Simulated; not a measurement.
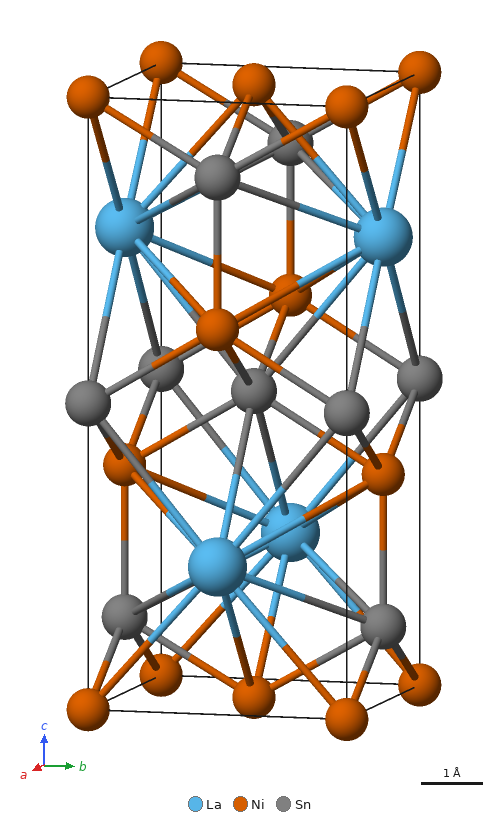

This ball-and-stick model is shown slightly off an axis. Atoms at the boundary of the conventional unit cell (the box) are drawn once for each face, edge or corner they touch.

Cell: a = 4.468 Å, b = 4.468 Å, c = 10.280 Å, α = 90.00°, β = 90.00°, γ = 90.00°.

Contacts drawn as bonds: La–Ni up to 3.79 Å, La–Sn up to 3.82 Å, Ni–Sn up to 2.88 Å (cut-off distances).

Question: Work out the formula from the picture.

Answer: LaNi2Sn2. The cell holds 2 La, 4 Ni, 4 Sn, counting shared atoms by their share.

Question: Give the space group.

Answer: P4/nmm (No. 129), with La on 2c, Ni on 2a, Ni on 2c, Sn on 2b and Sn on 2c.

Question: How far does the bonding extend?

Answer: The bonds build a three-dimensional framework.

Its origin is a structure listed in the Materials Project. Earlier steps of the study, as a rule a relaxation of our own, may have changed the cell and positions, so they can lie some per cent off the listed ones. It was run through an electronic-structure code as a DFT input.

The PBEsol single point behind this (10 atoms in its input) took 9.5 s of wall time on 8 threads of Arm Neoverse V2, with a peak memory of 1.3 GiB. The host was shared, so the time is rough. The program was a development build.
